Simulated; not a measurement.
Geometry relaxation, with input and output: TiSe (part 2 of 2)

The same run, continued: TiSe (P6₃/mmc, 4 atoms in the cell); DFT r2SCAN, scalar-relativistic, plane waves, PAW, spin-polarised; cutoff 500 eV, 15×15×8 k-mesh, Gaussian smearing of 0.1 eV, collinear spins. The structure derives from an entry of the Crystallography Open Database. It belongs to a series of runs on one base structure; here: volume × 1.03, shape and atoms relaxed.

Geometry of the input (Å; fractional positions):
```
3.6208  0.0000  0.0000
-1.8104  3.1357  0.0000
0.0000  0.0000  6.5169
Ti 0.0000  0.0000  0.0000
Ti 0.0000  0.0000  0.5000
Se 0.3333  0.6667  0.2500
Se 0.6667  0.3333  0.7500
```

### Output, continued
```
SCF iter   1: F=—  HF=-15969.861893 eV  |F-HF|=—  |Δ(HF+E_count)|=         —  Δρ=3.25e-5 (↑3.25e-5 ↓2.59e-5)  dr2=1.19e-7  dr2_τ=8.95e-8  dr2_m=9.58e-8  M=2.282 μB ∫|m|=2.425 μB  β_m=1.00  ethr=1.88e-8  ⟨swp⟩=3.4  Hψ=57064  notcnv=0
preconditioner: auto → Kerker (q_TF=auto, 2.106 Å⁻¹)  [metal: Δε(μ)=0.002 eV  Ē_g=7.801 eV  σ=0.100 eV  W_gap=0.01  n_scr=10 (ndim 8)  ℏωp=19.3 eV  f_vac=0.000  D(μ)=3.22/eV (n_scr^D=34)]
spin=Collinear: Kerker preconditioning applied to the charge; magnetization (m = ρ↑ − ρ↓) channel mixes plain (no charge-response kernel on spin).
SCF iter   2: F=—  HF=-15969.861910 eV  |F-HF|=—  |Δ(HF+E_count)|=   1.68e-5  Δρ=1.95e-5 (↑1.88e-5 ↓1.95e-5)  dr2=7.29e-8  dr2_τ=6.90e-8  dr2_m=7.92e-9  M=2.282 μB ∫|m|=2.425 μB  β_m=1.00  ethr=2.13e-10  ⟨swp⟩=3.0  Hψ=17165  notcnv=0  κ⁻¹=1.0e0(r=1)
SCF iter   3: F=—  HF=-15969.861914 eV  |F-HF|=—  |Δ(HF+E_count)|=   3.89e-6  Δρ=1.46e-5 (↑1.41e-5 ↓1.46e-5)  dr2=4.41e-8  dr2_τ=3.88e-8  dr2_m=2.79e-9  M=2.281 μB ∫|m|=2.425 μB  β_m=1.00  ethr=1.30e-10  ⟨swp⟩=1.6  Hψ=10413  notcnv=0  κ⁻¹=2.7e-2(r=2)
SCF iter   4: F=—  HF=-15969.861919 eV  |F-HF|=—  |Δ(HF+E_count)|=   5.03e-6  Δρ=2.92e-6 (↑2.92e-6 ↓2.55e-6)  dr2=7.06e-9  dr2_τ=8.55e-10  dr2_m=9.63e-10  M=2.281 μB ∫|m|=2.425 μB  β_m=1.00  ethr=7.88e-11  ⟨swp⟩=2.0  Hψ=17104  notcnv=0  κ⁻¹=2.6e-3(r=3)
SCF iter   5: F=—  HF=-15969.861919 eV  |F-HF|=—  |Δ(HF+E_count)|=   1.02e-7  Δρ=1.53e-6 (↑1.53e-6 ↓1.21e-6)  dr2=3.05e-9  dr2_τ=4.64e-11  dr2_m=4.29e-10  M=2.281 μB ∫|m|=2.425 μB  β_m=1.00  ethr=1.26e-11  ⟨swp⟩=2.0  Hψ=13279  notcnv=0  κ⁻¹=1.6e-3(r=4)
SCF iter   6: F=—  HF=-15969.861919 eV  |F-HF|=—  |Δ(HF+E_count)|=   2.64e-9  Δρ=7.99e-7 (↑6.32e-7 ↓7.99e-7)  dr2=4.87e-10  dr2_τ=4.74e-11  dr2_m=2.38e-11  M=2.281 μB ∫|m|=2.425 μB  β_m=1.00  ethr=5.45e-12  ⟨swp⟩=2.0  Hψ=17114  notcnv=0  κ⁻¹=2.5e-4(r=5)
SCF iter   7: F=—  HF=-15969.861919 eV  |F-HF|=—  |Δ(HF+E_count)|=   4.68e-9  Δρ=4.19e-7 (↑3.58e-7 ↓4.19e-7)  dr2=7.57e-11  dr2_τ=1.49e-11  dr2_m=2.01e-11  M=2.282 μB ∫|m|=2.425 μB  β_m=1.00  ethr=1.00e-12  ⟨swp⟩=2.0  Hψ=17072  notcnv=0  κ⁻¹=1.3e-4(r=6)
SCF iter   8: F=—  HF=-15969.861919 eV  |F-HF|=—  |Δ(HF+E_count)|=   1.96e-9  Δρ=2.08e-7 (↑2.08e-7 ↓1.41e-7)  dr2=3.04e-11  dr2_τ=1.38e-12  dr2_m=6.07e-12  M=2.281 μB ∫|m|=2.425 μB  β_m=1.00  ethr=1.00e-12  ⟨swp⟩=2.2  Hψ=11990  notcnv=0  κ⁻¹=1.6e-5(r=7)
SCF iter   9: F=-15969.861919 eV  HF=-15969.861919 eV  |F-HF|=7.28e-12  |Δ(HF+E_count)|=  2.26e-10  Δρ=1.05e-7 (↑1.05e-7 ↓6.92e-8)  dr2=2.62e-11  dr2_τ=2.39e-13  dr2_m=7.56e-13  M=2.281 μB ∫|m|=2.425 μB  ethr=1.00e-12  ⟨swp⟩=4.0  Hψ=37366  notcnv=0
SCF 4 converged in 9 iterations: F = -15969.861919 eV  dr2 = 2.62e-11
relax step   4: F+E_penalty+E_count = -15969.86191874 eV  Δ(F+E_penalty+E_count) = -1.974e-6 eV  max|allowed force component| = 1.590e-17 eV/Å  Δτ_max = 0.0000 Å  P = -1.904 GPa  Ω = 73.992 Å³  fix = [volume]  reactions: volume -1.904 GPa  stress off target by 2.97e-3 GPa on what of the cell is left free  SCF on the basis re-selected at this cell (its energy is not comparable with the rows above)  (9 SCF iters)
```

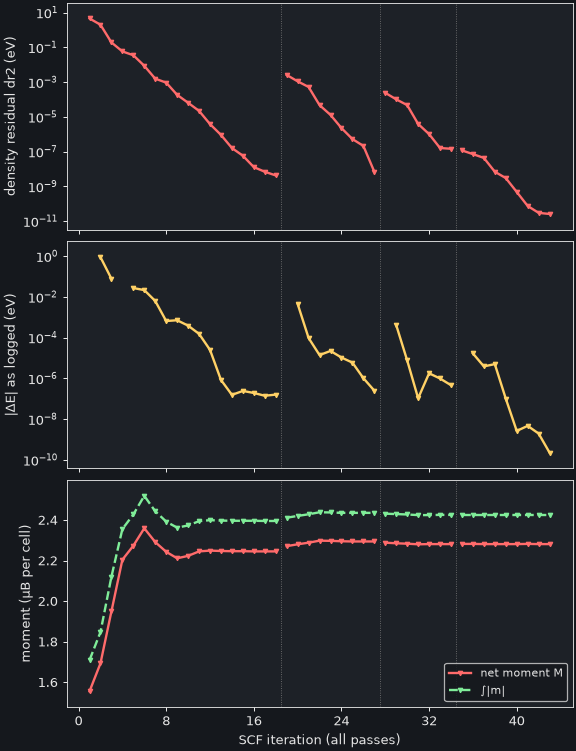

Figure 1. Convergence of the self-consistent field: density residual dr2, size of the energy change and magnetic moment against the SCF iteration. The dotted lines part the SCF passes of the relaxation: geometry steps, rejected trials and re-solves on a re-selected basis. The passes take 18, 9, 7 and 9 iterations. The net moment goes from 1.6 to 2.3 μB per cell.

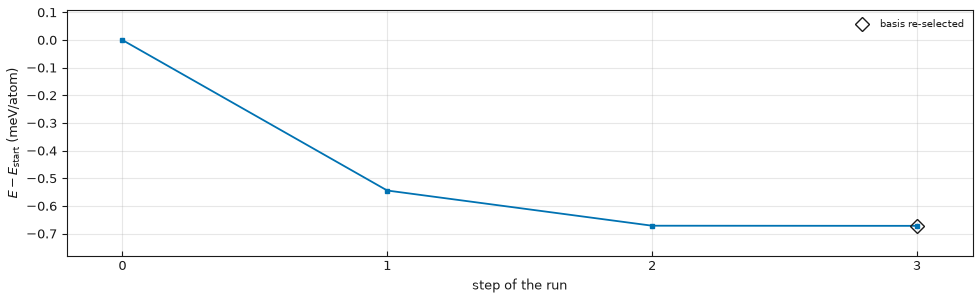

Figure 2. Progress of the relaxation, step by step (the first geometry is step 0 here and step 1 in the log).

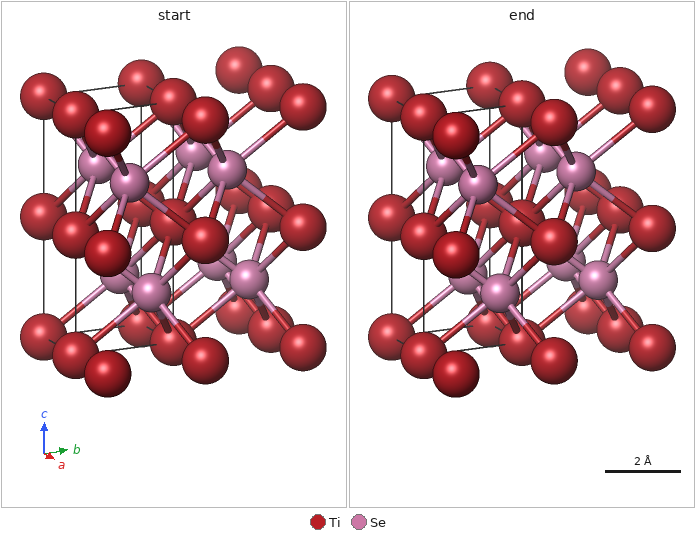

Figure 3. Before (left) and after (right) the relaxation, at one scale (ball-and-stick view of the cell of the calculation, repeated 2 × 2 × 1, seen slightly off an axis). No atom moves by more than 0.005 Å relative to the cell. The drawn cell changes at constant volume: a = b 3.621 → 3.638 Å (+0.5 %), c 6.517 → 6.455 Å (−0.9 %). The space group stays P6_3/mmc (No. 194). After 2 geometry steps the energy has fallen by 0.7 meV per atom. All forces vanish by symmetry, so only the cell relaxes. Pressure: −2.25 GPa at the start and −1.90 GPa at the end. A last SCF at the same geometry on a re-selected plane-wave basis shifts the energy by next to nothing (0.0 meV per atom). (Atoms are counted from 1 in the order of the input.)

```
basis re-selected at this cell: Δ(F+E_penalty+E_count) = -1.974e-6 eV, ΔP = -0.000 GPa vs the last step (what re-selecting the basis moved, of the pressure what is left beyond the Pulay correction that the steps carried, after the strain that the cell walked since its last selection, with what the two solves' SCF thresholds leave and, on support functions, any second-order correction that the steps lacked; it is no measure of the basis error at this ecutwfc). This SCF's stress stands 2.97e-3 GPa from its target on what of the cell is left free (relax.cell.stress_tol is 1.00e-1 GPa) and its largest allowed force component is 1.59e-17 eV/Å (relax.f_tol is 1.00e-2 eV/Å): within both
an SCF from antiferromagnetic starting moments (-0.97, 0.97, 0.00, 0.00 Bohr magnetons, atom by atom) was not made, so that it is not known whether that order lies lower: the deck asks for what bars it, or types moments that do (magnetization.spin_polarized, in the input reference, names some of the keys), or the run goes by scf.lower_state_search: light, the default, which as a rule tries one only behind a close that has lost an order of both signs, or on which an open d or half-filled 4f shell of a PAW file has lost a moment that was set nearer to Hund's than to what is left; or, under a Hubbard U, one that names an f shell that the input leaves bare beside given moments, or a larger moment for a shell of low spin that is given one. standard, with a start from the atoms, tries one behind each close (in a relaxation, ahead of its steps or at their end). To set out from that order, type those moments (crystal.atoms[].spin; where shells were raised to Hund's moment, beside crystal.symmetry.detect: false) under scf.lower_state_search: light. The bands of the close that named these starting moments, or of the one ahead of a search that led to it (under cold or Methfessel-Paxton smearing those of the Gaussian ahead of it) read a cost of +87.81 meV for the turn to them, carried on from a small turn (+87.81 by the pairs of d shells alone)
SCF converged after 9 iterations
Stability not checked: this state was not tested for a lower state beside it, because the mixer in use, unlike msr1, does not test its closes by its own steps (another_mixer; see scf.mixing.algorithm and scf.lower_state_search)
Magnetization: 2.2815 μB (29.1407 up, 26.8593 down)
Absolute magnetization: 2.4146 μB (∫|ρ↑−ρ↓|, with the PAW one-centre terms)
Spin contamination: 0.0576 ħ² per cell (⟨S²⟩ above its minimum at these occupations)
Per-site moments (μB) at R_I (Å): [(0.9021075074392864, 1.0926354569286867), (0.9021075074392869, 1.0926354569286867), (-0.021529084977976058, 1.0926354569286867), (-0.02152908497797598, 1.092635456928687)]
Free energy (F): -15969.861919 eV
Harris-Foulkes:  -15969.861919 eV  (|F-HF|=7.28e-12)
Internal energy: -15969.845809 eV  (E = F + TS)
E sigma→0 (E₀):  -15969.853864 eV
Entropy (-TS):   -0.016110 eV (-4.028 meV/atom)
Fermi energy:    13.525125 eV
--- Per-component energies (eV) ---
  E_band       = -1022.833090
  E_kinetic    = 788.097925
  E_local      = -5985.776754  (includes V_loc(G=0)·N_el)
  E_nonlocal   = -1170.059649
  E_hartree    = 2873.821873
  E_xc         = -385.101067
  E_vxc        = -480.168153  (∫ρ·V_xc dr)
  E_paw        = -5966.772357  (= ΣΔE_a)
  E_vpaw       = 49.044976  (= ΣTr[D̂ρ^β])
  E_aug_tail   = -0.000228  (compensation charges beyond the density's cutoff)
  E_vtau       = 28.384975  (kinetic-family band-sum trace: ∫τ·v_τ [+ j·A + Jᵃ·Aᵃ] dr)
  E_ewald      = -6120.019097
  E_core_change = -4.036455  (= ΣΔE_core)
  E_smearing   = -0.016110  (= −TS)
  E_closure    = 0.000000  (closes the sum)
  Σ components = -15969.861919   (vs F -15969.861919, Δ=0.00e0)
--- Forces (eV/Å), atoms counted from 1 ---
  atom   1  Ti     0.00000000     0.00000000     0.00000000
  atom   2  Ti     0.00000000     0.00000000     0.00000000
  atom   3  Se     0.00000000    -0.00000000     0.00000000
  atom   4  Se    -0.00000000     0.00000000     0.00000000
  max |Σ_I F_I| component: 2.31e-18 eV/Å
--- Stress (GPa, compression-positive) ---
       -1.902533       0.000000      -0.000000
        0.000000      -1.902533      -0.000000
       -0.000000      -0.000000      -1.906980
  P = ⅓ Tr σ = -1.9040 GPa (-19.040 kbar)
--- Band table (eV; the first three rows and the last of 270) ---
  k-point 0 ↑: bands = ["-46.8212", "-46.8087", "-36.2581", "-36.2581", "-36.2578", "-36.2578", "-36.2521", "-36.2517", "-36.2390", "-36.2390", "-36.2388", "-36.2388", "-22.1317", "-22.1317", "-22.1156", "-22.1156", "-22.0498", "-21.8923", "-2.7519", "-1.5244", "5.6647", "9.2195", "9.2195", "10.6585", "11.4658", "11.4658", "11.6523", "12.4290", "12.4290", "12.7912", "12.7912", "14.0042", "14.0042", "15.3788", "16.4254"]
  k-point 1 ↑: bands = ["-46.8207", "-46.8092", "-36.2581", "-36.2581", "-36.2579", "-36.2579", "-36.2521", "-36.2518", "-36.2390", "-36.2390", "-36.2388", "-36.2388", "-22.1311", "-22.1311", "-22.1162", "-22.1162", "-22.0439", "-21.8984", "-2.7140", "-1.5841", "5.8037", "9.2678", "9.2678", "10.1925", "11.2452", "11.2452", "11.9749", "12.4608", "12.4608", "12.9427", "12.9427", "14.0722", "14.0722", "15.1369", "16.6739"]
  k-point 2 ↑: bands = ["-46.8193", "-46.8105", "-36.2581", "-36.2581", "-36.2579", "-36.2579", "-36.2521", "-36.2518", "-36.2390", "-36.2390", "-36.2389", "-36.2389", "-22.1294", "-22.1294", "-22.1179", "-22.1179", "-22.0270", "-21.9156", "-2.6033", "-1.7461", "6.2019", "9.3533", "9.4117", "9.4117", "10.8118", "10.8118", "12.4622", "12.5529", "12.5529", "13.0814", "13.0814", "14.3723", "14.3723", "14.6267", "16.5876"]
  k-point 134 ↓: bands = ["-45.6889", "-45.6889", "-36.2619", "-36.2619", "-36.2613", "-36.2613", "-36.2580", "-36.2580", "-36.2440", "-36.2440", "-36.2440", "-36.2440", "-21.0602", "-21.0602", "-20.8982", "-20.8982", "-20.8960", "-20.8960", "-1.1971", "-1.1971", "7.3234", "7.3234", "7.7208", "7.7208", "8.7464", "8.7464", "14.1516", "14.1516", "14.6847", "14.6847", "15.3903", "15.3903", "15.7784", "15.7784", "17.6090"]
--- Relaxed structure (3 steps of the walk, 3 accepted, 1 SCFs on fresh bases) ---
  F+E_penalty+E_count = -15969.86191874 eV   max|allowed force component| = 1.590e-17 eV/Å   (the final SCF, on the basis selected at the relaxed cell)
  cell:  # Å, volume = 73.9922 Å³
    - [3.6381402205594875, 0.0, 0.0]
    - [-1.8190701102797437, 3.150721853534437, 0.0]
    - [0.0, 0.0, 6.455001286081286]
  atoms:
    - { symbol: Ti, position: [2.3066328316301484e-34, 3.590767727783079e-35, -1.3999081869614494e-49] }
    - { symbol: Ti, position: [2.408997702266281e-34, 5.638065140505726e-35, 0.4999999999999999] }
    - { symbol: Se, position: [0.33333333333333337, 0.6666666666666669, 0.24999999999999994] }
    - { symbol: Se, position: [0.6666666666666667, 0.33333333333333337, 0.7499999999999998] }
--- Löwdin populations: 4 sites ---
  site symbol       q [e]    m [muB]
     0     Ti     11.4304     1.1812
     1     Ti     11.4304     1.1812
     2     Se     16.4401    -0.0675
     3     Se     16.4401    -0.0675
  spilling = 0.004626 (of n_electrons = 56.000000)
```

### Trajectory as extended XYZ (Å, eV, eV/Å), 4 frames, from step=1 to step=4
```
4
Lattice="3.6208 0.0000 0.0000 -1.8104 3.1357 0.0000 0.0000 0.0000 6.5169" Properties=species:S:1:pos:R:3:forces:R:3 step=1 energy=-15969.85923 pressure_GPa=-2.25
Ti    0.0000    0.0000    0.0000    0.0000   0.0000   0.0000
Ti    0.0000    0.0000    3.2584    0.0000   0.0000   0.0000
Se    0.0000    2.0905    1.6292    0.0000   0.0000   0.0000
Se    1.8104    1.0452    4.8877    0.0000   0.0000   0.0000
4
Lattice="3.6458 0.0000 0.0000 -1.8229 3.1573 0.0000 0.0000 0.0000 6.4280" Properties=species:S:1:pos:R:3:forces:R:3 step=2 energy=-15969.86141 pressure_GPa=-1.76
Ti    0.0000    0.0000    0.0000    0.0000   0.0000   0.0000
Ti    0.0000    0.0000    3.2140    0.0000   0.0000   0.0000
Se    0.0000    2.1049    1.6070    0.0000   0.0000   0.0000
Se    1.8229    1.0524    4.8210    0.0000   0.0000   0.0000
4
Lattice="3.6381 0.0000 0.0000 -1.8191 3.1507 0.0000 0.0000 0.0000 6.4550" Properties=species:S:1:pos:R:3:forces:R:3 step=3 energy=-15969.86192 pressure_GPa=-1.90
Ti    0.0000    0.0000    0.0000    0.0000   0.0000   0.0000
Ti    0.0000    0.0000    3.2275    0.0000   0.0000   0.0000
Se    0.0000    2.1005    1.6138    0.0000   0.0000   0.0000
Se    1.8191    1.0502    4.8413    0.0000   0.0000   0.0000
4
Lattice="3.6381 0.0000 0.0000 -1.8191 3.1507 0.0000 0.0000 0.0000 6.4550" Properties=species:S:1:pos:R:3:forces:R:3 step=4 energy=-15969.86192 pressure_GPa=-1.90
Ti    0.0000    0.0000    0.0000    0.0000   0.0000   0.0000
Ti    0.0000    0.0000    3.2275    0.0000   0.0000   0.0000
Se    0.0000    2.1005    1.6138    0.0000   0.0000   0.0000
Se    1.8191    1.0502    4.8413    0.0000   0.0000   0.0000
```

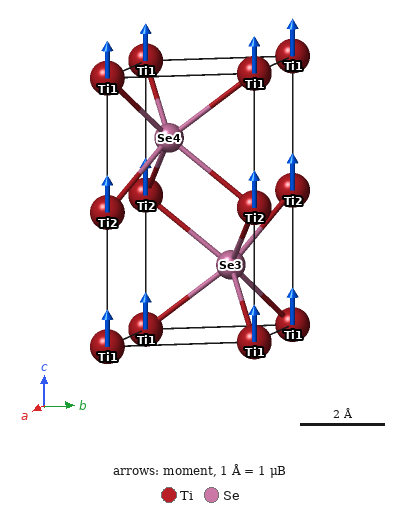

Figure 4. Magnetic moments of the sites as blue arrows (ball-and-stick view of the cell of the calculation, seen slightly off an axis; atoms are numbered from 1 in the order of the input); small moments hardly show. The run is collinear, so the axis drawn is arbitrary. Site moments: Ti1, Ti2 (0.90 μB). They are counted near the atoms and needn't add up to the moment of the cell.

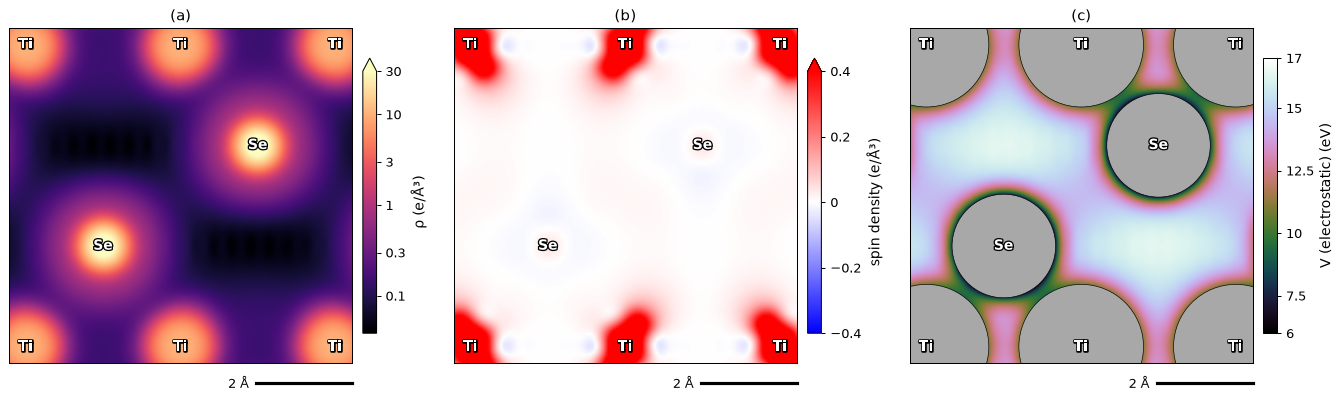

Figure 5. (a) valence pseudo-density; (b) spin density (up minus down); (c) electrostatic potential energy of an electron on the (110) plane of the conventional cell. Grey discs, where drawn, cover atomic cores. The plane passes through Ti and Se nuclei. Ti–Se (2.65 Å): ρ is about 0.32 e/Å³ halfway, with its minimum of 0.28 e/Å³ about 1.2 Å from Ti. Away from the nuclei the density in this plane falls to 0.04 e/Å³ at its lowest. The cell of the calculation (4 atoms) carries 2.3 μB net. Outside the cores the potential energy rises away from the atoms and is highest about 2.1 Å from the nearest atoms; outside the discs it spans about 10 eV, and its zero is arbitrary. The plotted fields are those of the smooth pseudo-waves, so they aren't physical inside the PAW spheres.

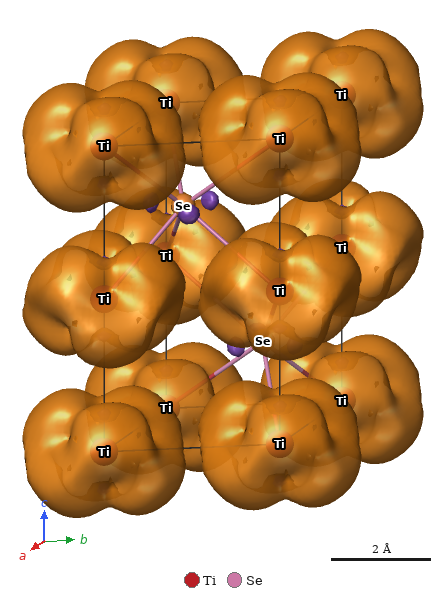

Figure 6. Isosurfaces of the magnetisation density (up minus down) at +0.015 (orange) and −0.015 e/Å³ (purple), seen slightly off an axis. Sticks mark near contacts. The outline is the cell set on symmetry axes. The cell of the calculation (4 atoms) carries 2.3 μB net.

### Summary

```json
{"quantity": "outcome", "value": "converged"}
{"quantity": "space group (tolerance 0.01 Å)", "value": "P6₃/mmc (194)"}
{"quantity": "electrons treated", "value": "56"}
{"quantity": "free energy", "value": "−15969.8619 eV"}
{"quantity": "Fermi energy", "value": "13.525 eV"}
{"quantity": "gap on the k-point mesh", "value": "none (metallic)"}
{"quantity": "net moment of the cell", "value": "2.28 μB"}
{"quantity": "integrated absolute moment", "value": "2.41 μB"}
{"quantity": "pressure", "value": "−1.90 GPa"}
{"quantity": "final volume", "value": "73.99 Å³"}
{"quantity": "largest force (length of the vector) at the end", "value": "under 0.001 eV/Å"}
{"quantity": "final cell", "value": "a = 3.638 Å, b = 3.638 Å, c = 6.455 Å, α = 90.00°, β = 90.00°, γ = 120.00°"}
{"quantity": "wall time", "value": "3.2 min"}
{"quantity": "peak memory", "value": "1 GiB"}
```

### Remarks

The electronic state found may not be the lowest one.

Hardware used: one thread of Intel Xeon 6975P-C (Granite Rapids). The host was shared, and the program was a development build.
